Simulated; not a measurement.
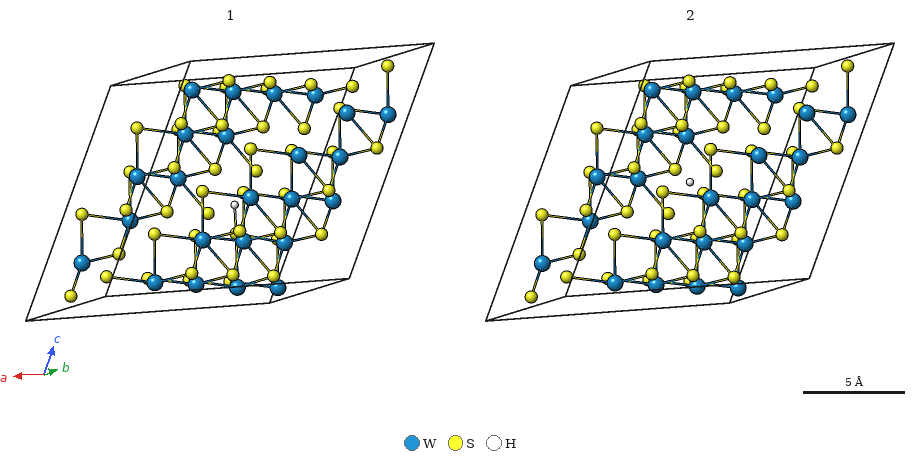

Two geometries of a defect cell of composition HW24S48 (coarse preliminary run), drawn at one scale. One is the start of a relaxation, the other its converged end. A ball-and-stick model of the cell of the calculation (origin shifted), seen from a free direction.

The calculation used an electronic-structure code, DFT PBE, scalar-relativistic, plane waves, PAW. Set-up: plane-wave cutoff 420 eV; k-point mesh 1 × 1 × 1; occupations gaussian; smearing width 0.01 eV; collinear spin; atoms relaxed in a fixed cell; force threshold 0.025 eV/Å; at most 45 steps.

Which of the two is the end point?

Answer. Structure 1 is the relaxed one. Case: H interstitial, charge +0, atoms relaxed at the host's cell. The largest move is that of the H atom, 1.19 Å along [−2 −1 −3]. Largest moves by element: H 1.19 Å, S 0.20 Å, W 0.06 Å. The cell stays as it was. Among the contacts that change: H–S 2.813 → 1.435 Å, S–W 2.420 → 2.674 Å, W–W 3.188 → 3.228 Å, S–W 2.420 → 2.446 Å. New near contacts form, among them: H–S (2.81 → 1.43 Å). Bond angles that change, for instance: W–S–W 82.4° → 78.0°, S–W–S 135.3° → 138.4°, S–W–S 81.0° → 83.9°. The energy falls by 0.413 eV per cell of the calculation in 13 accepted moves (15 points after the start). Largest force component: 0.06 eV/Å at the start, 0.012 eV/Å at the end. The line search rejected the trial step at point 11 of the run, counted from 0. 1 step only repeated the SCF at the same geometry.

Run time: the PBE relaxation behind this (73 atoms in its input) needed 7.2 min of wall time on 4 threads of Intel Xeon at 2.8 GHz (Skylake/Cascade Lake), with a peak memory of 3.5 GiB. Command: `dft run input.yaml --threads 4 --pin off --max-ram 10240MiB --backend cpu --events-out ev --progress --plain --runs-dir out`. The machine was shared, so the time is rough. The program was a development build.
